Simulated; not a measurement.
# TiS$_{2}$: what the fields show

Input file:

```
crystal:
  lattice:
    - [3.49128004852, 0.0, 0.0]
    - [-1.74564002426, 3.02353721374, 0.0]
    - [0.0, 0.0, 5.89396844989]
  atoms:
    - { symbol: Ti, position: [0.0, 0.0, 0.0] }
    - { symbol: S, position: [0.333333333333, 0.666666666667, 0.235244640476] }
    - { symbol: S, position: [0.666666666667, 0.333333333333, 0.764755359524] }
kpoints:
  mp_grid: { grid: [10, 10, 6] }
scf:
  occupations: { method: fixed }
hamiltonian:
  xc: r2scan
  pseudopotentials: { kind: paw }
relax:
  f_tol: 0.002
  max_steps: 80
  cell: { fix: [a, b, gamma] }
output:
  forces: true
  stress: true
  write_density: true
  write_potential: true
  elf: true
  volumetric_format: npy
```

Command:

```sh
dft run input.yaml --threads 1 --pin off --max-ram 3072MiB --backend cpu --events-out ev --progress --plain --runs-dir out
```

Below, planes, directions and counts refer to the conventional cell (a = 3.49 Å, b = 3.49 Å, c = 5.91 Å, α = 90.00°, β = 90.00°, γ = 120.00°).

The fields are those of the run's last geometry, not of the input's.

Space group P-3m1; changed on purpose from its base cell (in-plane strain +0.02, out-of-plane length and atoms relaxed by PAW); computed pressure about −2 GPa in this cell; computed without spin polarisation.

All numbers below come from DFT, r2SCAN, PAW with the program's default frozen-core files, scalar-relativistic; relaxation of cell and atoms.

In a PAW calculation such maps are meaningful between the atoms, not at the nuclei.

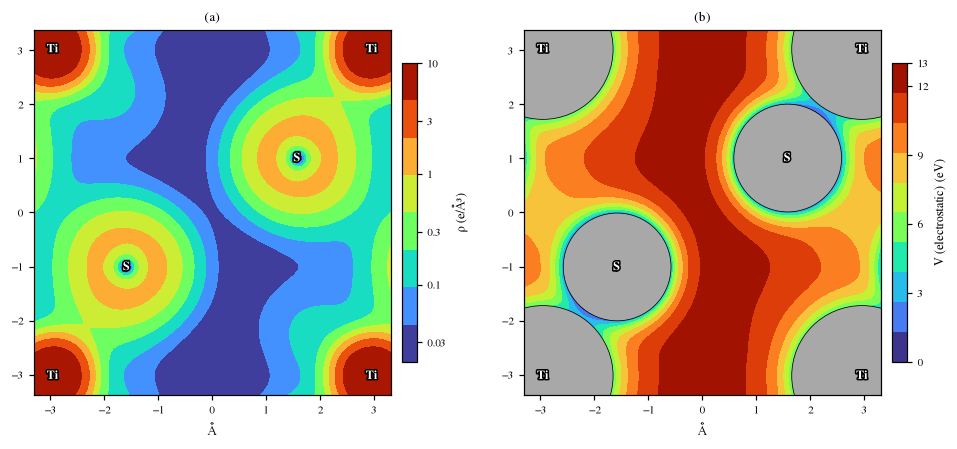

Figure 1. (a) valence charge density (pseudo); (b) electrostatic potential (local pseudopotential plus Hartree) felt by an electron on the (110) plane of the conventional cell. Grey discs cover the atomic cores in the potential map.

### Read the bonding off the picture.

The plane passes through Ti and S nuclei. Ti–S (2.44 Å): ρ is about 0.48 e/Å³ halfway. Between the atoms the lowest density in this plane is 0.01 e/Å³. Outside the cores the potential energy rises away from the atoms and is highest about 2.3 Å from the nearest atoms; its zero is arbitrary.

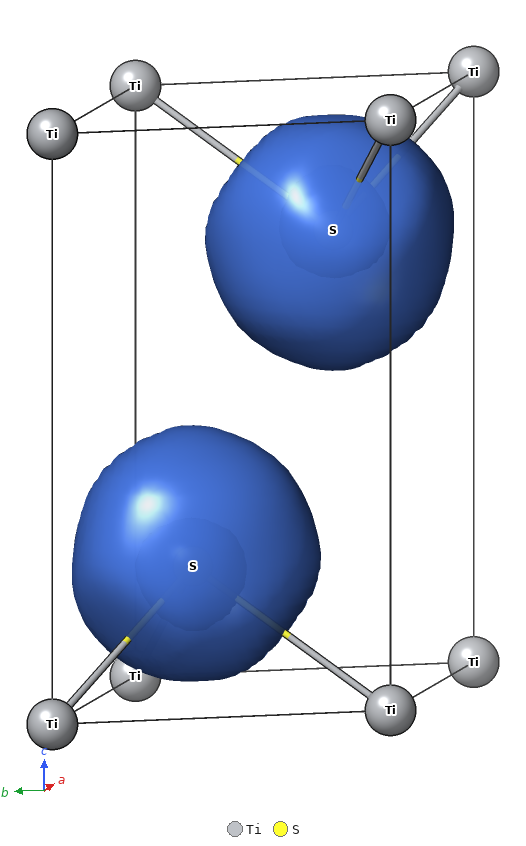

Figure 2. Isosurface of the electron localisation function at 0.7 (blue), seen at an oblique angle. Core shells and regions of very low density are left out. Sticks mark near contacts.

### What do the ELF domains correspond to?

The surface consists of two regions wrapped around S (the valence shell of each), counted in one cell of 3 atoms. Any copies at cell faces, edges or corners count once. Along the contacts the grid gives the following. Ti–S (2.44 Å): the ELF peaks at about 0.85 in the valence shell of S, 0.8 Å from its nucleus, and is about 0.55 at the midpoint.

### Does the calculation make it a metal, or give it a gap?

It is gapped, with a Kohn–Sham gap of 0.44 eV on the k-point mesh (the band edges may lie off the mesh, which would make the gap smaller).

The r2SCAN relaxation behind this (3 atoms in its input) took 47 s of wall time on one thread of Arm Neoverse V1, with a peak memory of 0.54 GiB. The host was shared, so the time is rough. The program was a development build.
